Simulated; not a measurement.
Geometry relaxation of GaSb (part 2 of 2)

The same run, continued: GaSb (F-43m, 2 atoms in the cell); DFT PBE, scalar-relativistic, plane waves, PAW, no spin polarisation; cutoff 420 eV, 12×12×12 k-mesh, Gaussian smearing of 0.1 eV. The structure derives from an entry of the Crystallography Open Database.

Geometry of the input (Å; fractional positions):
```
0.0000  3.0590  3.0590
3.0590  0.0000  3.0590
3.0590  3.0590  0.0000
Ga 0.0000  0.0000  0.0000
Sb 0.7500  0.7500  0.7500
```

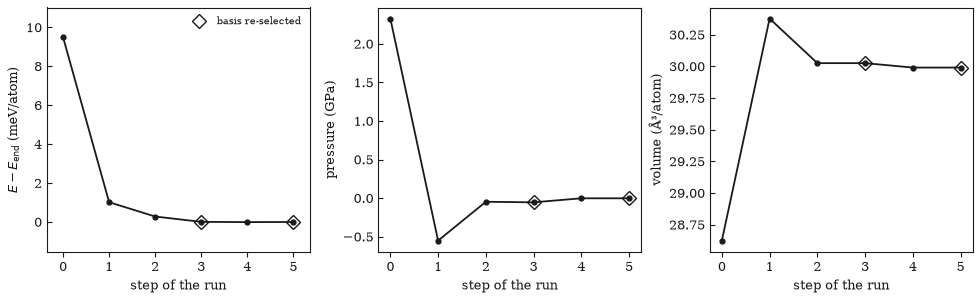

Progress of the relaxation, step by step (the first geometry is step 0 here and step 1 in the log).

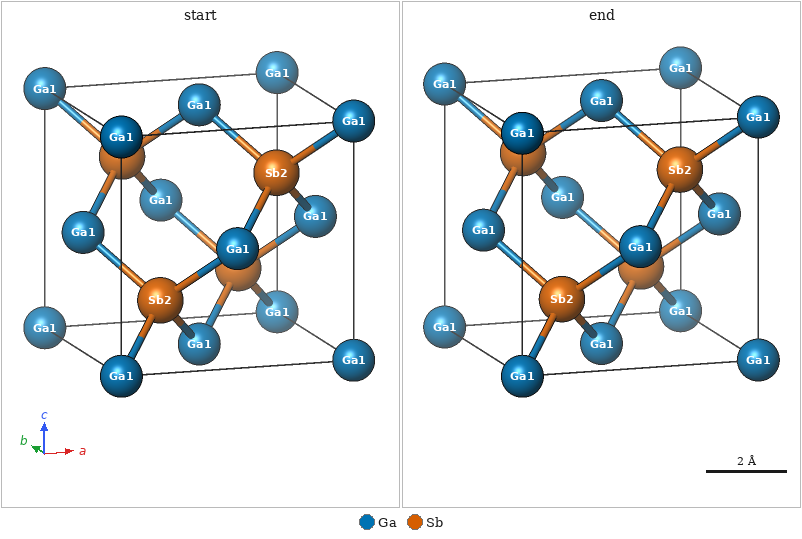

Before (left) and after (right) the relaxation, at one scale (ball-and-stick view of the cell 4 times as large as that of the calculation, set on its symmetry axes, seen slightly off an axis). No atom moves by more than 0.005 Å relative to the cell. The drawn cell changes as follows: a = b = c 6.118 → 6.214 Å (+1.6 %); the volume changes by +4.8 %. Distances before and after: Ga1–Sb2 2.649 → 2.691 Å. The space group stays F-43m (No. 216). Over 3 geometry steps the energy falls by 9.5 meV per atom. All forces vanish by symmetry, so only the cell relaxes. The pressure goes from 2.33 to 0.00 GPa. The energy change given includes the shifts at the re-selections in mid-walk, which come without any move. A last SCF at the same geometry on a re-selected plane-wave basis shifts the energy by +0.0 meV per atom. (Atoms are counted from 1 in the order of the input.)

```
basis re-selected at this cell: Δ(F+E_penalty+E_count) = +1.228e-5 eV, ΔP = +0.000 GPa vs the last step (what re-selecting the basis moved, of the pressure what is left beyond the Pulay correction that the steps carried, after the strain that the cell walked since its last selection, with what the two solves' SCF thresholds leave and, on support functions, any second-order correction that the steps lacked; it is no measure of the basis error at this ecutwfc). This SCF's stress stands 1.79e-3 GPa from its target on what of the cell is left free (relax.cell.stress_tol is 5.00e-2 GPa) and its largest allowed force component is 4.97e-17 eV/Å (relax.f_tol is 5.00e-3 eV/Å): within both
SCF converged after 5 iterations
Free energy (F): -10267.840088 eV
Harris-Foulkes:  -10267.840088 eV  (|F-HF|=0.00e0)
Internal energy: -10267.839951 eV  (E = F + TS)
E sigma→0 (E₀):  -10267.840019 eV
Entropy (-TS):   -0.000137 eV (-0.069 meV/atom)
Fermi energy:    7.165123 eV
--- Per-component energies (eV) ---
  E_band       = -274.898166
  E_kinetic    = 321.984192
  E_local      = -3975.796596  (includes V_loc(G=0)·N_el)
  E_nonlocal   = 786.976414
  E_hartree    = 1825.973200
  E_xc         = -206.852037
  E_vxc        = -153.311784  (∫ρ·V_xc dr)
  E_paw        = -6564.671662  (= ΣΔE_a)
  E_vpaw       = -906.696717  (= ΣTr[D̂ρ^β])
  E_aug_tail   = -0.000122  (compensation charges beyond the density's cutoff)
  E_ewald      = -2455.453340
  E_smearing   = -0.000137  (= −TS)
  E_closure    = 0.000000  (closes the sum)
  Σ components = -10267.840088   (vs F -10267.840088, Δ=0.00e0)
--- Forces (eV/Å), atoms counted from 1 ---
  atom   1  Ga    -0.00000000     0.00000000     0.00000000
  atom   2  Sb     0.00000000    -0.00000000    -0.00000000
  max |Σ_I F_I| component: 4.63e-17 eV/Å
--- Stress (GPa, compression-positive) ---
       -0.001787       0.000000       0.000000
        0.000000      -0.001787       0.000000
       -0.000000       0.000000      -0.001787
  P = ⅓ Tr σ = -0.0018 GPa (-0.018 kbar)
--- Band table (eV; the first three rows and the last of 72) ---
  k-point 0: bands = ["-21.5791", "-21.5791", "-21.5791", "-21.5633", "-21.5633", "-7.8003", "-7.8003", "-7.8003", "-7.7577", "-7.7577", "-4.0475", "6.8249", "7.1155", "7.1155", "7.1155", "9.9140", "9.9140", "9.9140"]
  k-point 1: bands = ["-21.5790", "-21.5789", "-21.5789", "-21.5633", "-21.5633", "-7.8019", "-7.7996", "-7.7996", "-7.7578", "-7.7578", "-3.9800", "5.7200", "7.0025", "7.0025", "7.8303", "10.0720", "10.0720", "10.1325"]
  k-point 2: bands = ["-21.5789", "-21.5785", "-21.5785", "-21.5631", "-21.5631", "-7.8062", "-7.7976", "-7.7976", "-7.7580", "-7.7580", "-3.7819", "4.4109", "6.7442", "6.7442", "7.9895", "10.4245", "10.4245", "10.9451"]
  k-point 71: bands = ["-21.5785", "-21.5772", "-21.5742", "-21.5636", "-21.5617", "-7.8337", "-7.7849", "-7.7805", "-7.7626", "-7.7580", "-1.7472", "0.6424", "3.9834", "4.1984", "10.6311", "11.4237", "11.4313", "11.8916"]
--- Relaxed structure (4 steps of the walk, 4 accepted, 2 SCFs on fresh bases) ---
  F+E_penalty+E_count = -10267.84008787 eV   max|allowed force component| = 4.973e-17 eV/Å   (the final SCF, on the basis selected at the relaxed cell)
  cell:  # Å, volume = 59.9819 Å³
    - [1.632839595659672e-33, 3.1069206319674167, 3.1069206319674167]
    - [3.1069206319674167, 1.3661534116218807e-32, 3.1069206319674167]
    - [3.1069206319674167, 3.1069206319674167, 1.3651980303981114e-32]
  atoms:
    - { symbol: Ga, position: [1.091297342357374e-33, -1.0283378802982949e-33, -1.3221487032406647e-33] }
    - { symbol: Sb, position: [0.7499999999999998, 0.7499999999999998, 0.7499999999999998] }
```

## Trajectory as extended XYZ (Å, eV, eV/Å), 6 frames, from step=1 to step=6
```
2
Lattice="0.0000 3.0590 3.0590 3.0590 0.0000 3.0590 3.0590 3.0590 0.0000" Properties=species:S:1:pos:R:3:forces:R:3 step=1 energy=-10267.82108 pressure_GPa=2.33
Ga    0.0000    0.0000    0.0000    0.0000   0.0000   0.0000
Sb    4.5885    4.5885    4.5885    0.0000   0.0000   0.0000
2
Lattice="0.0000 3.1202 3.1202 3.1202 0.0000 3.1202 3.1202 3.1202 0.0000" Properties=species:S:1:pos:R:3:forces:R:3 step=2 energy=-10267.83805 pressure_GPa=-0.55
Ga    0.0000    0.0000    0.0000    0.0000   0.0000   0.0000
Sb    4.6803    4.6803    4.6803    0.0000   0.0000   0.0000
2
Lattice="0.0000 3.1081 3.1081 3.1081 0.0000 3.1081 3.1081 3.1081 0.0000" Properties=species:S:1:pos:R:3:forces:R:3 step=3 energy=-10267.83952 pressure_GPa=-0.05
Ga    0.0000    0.0000    0.0000    0.0000   0.0000   0.0000
Sb    4.6622    4.6622    4.6622    0.0000   0.0000   0.0000
2
Lattice="0.0000 3.1081 3.1081 3.1081 0.0000 3.1081 3.1081 3.1081 0.0000" Properties=species:S:1:pos:R:3:forces:R:3 step=4 energy=-10267.84007 pressure_GPa=-0.05
Ga    0.0000    0.0000    0.0000    0.0000   0.0000   0.0000
Sb    4.6622    4.6622    4.6622    0.0000   0.0000   0.0000
2
Lattice="0.0000 3.1069 3.1069 3.1069 0.0000 3.1069 3.1069 3.1069 0.0000" Properties=species:S:1:pos:R:3:forces:R:3 step=5 energy=-10267.84010 pressure_GPa=-0.00
Ga    0.0000    0.0000    0.0000    0.0000   0.0000   0.0000
Sb    4.6604    4.6604    4.6604    0.0000   0.0000   0.0000
2
Lattice="0.0000 3.1069 3.1069 3.1069 0.0000 3.1069 3.1069 3.1069 0.0000" Properties=species:S:1:pos:R:3:forces:R:3 step=6 energy=-10267.84009 pressure_GPa=-0.00
Ga    0.0000    0.0000    0.0000    0.0000   0.0000   0.0000
Sb    4.6604    4.6604    4.6604    0.0000   0.0000   0.0000
```

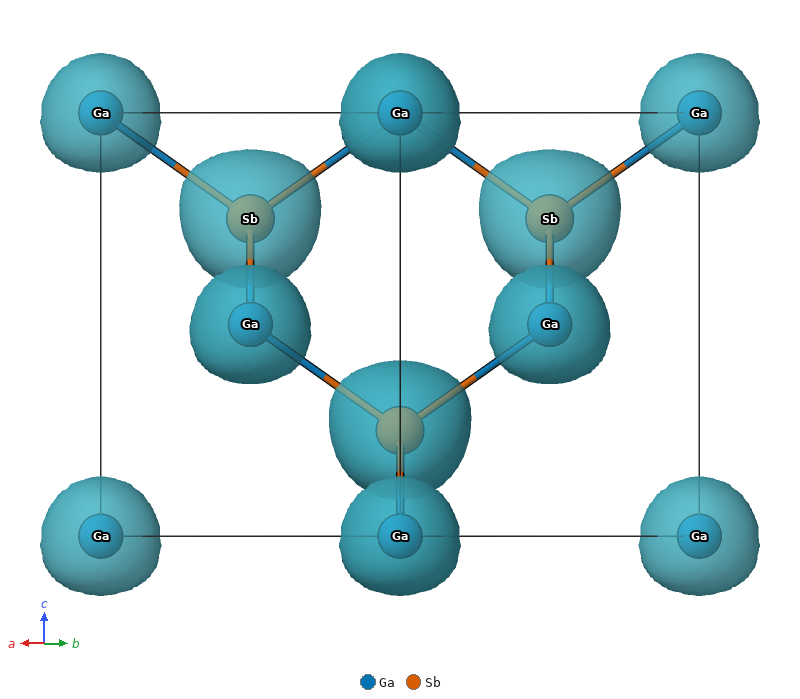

Isosurface of the valence electron density at 0.5 e/Å³ (cyan), seen along [110]. Sticks mark near contacts. The outline is the cell set on symmetry axes. At this value the density breaks into separate islands; it holds about 75 % of the electrons treated as valence (semicore included). It is pinched off along the Ga–Sb (2.69 Å) contacts. On the grid the lowest density along these lines, outside the cores, is 0.38 e/Å³ (Ga–Sb, 2.69 Å). The fields are those of the smooth PAW valence density.

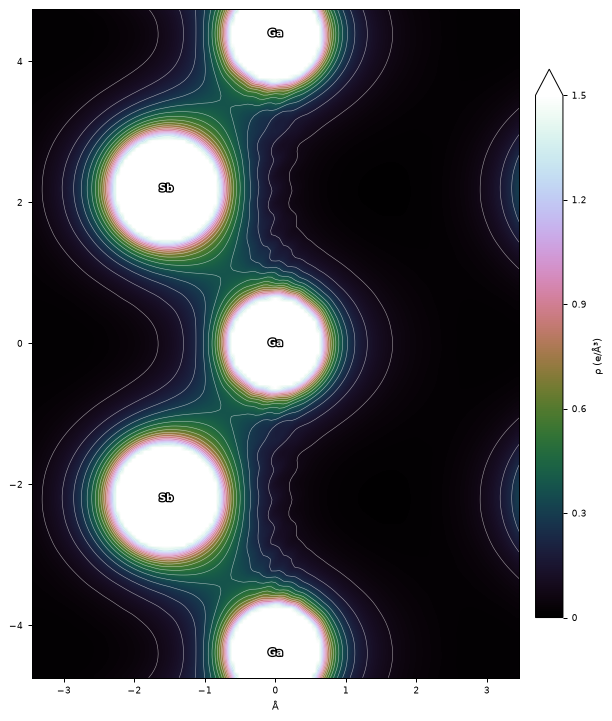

Valence charge density (pseudo) on the (110) plane of the conventional cell. Ga–Sb (2.69 Å): the density is about 0.4 e/Å³ at the midpoint. Away from the nuclei the density in this plane falls to 0.01 e/Å³ at its lowest.

Timing: a run of the PBE cell relaxation behind this (2 atoms in its input) needed 9.5 s of wall time on 2 threads of AMD EPYC 9R45 (Zen 5). The command was `dft run input.yaml --threads 2 --pin off --max-ram 5120MiB --backend cpu --events-out ev --progress --plain --runs-dir out`. The host was shared, and the program was a development build.
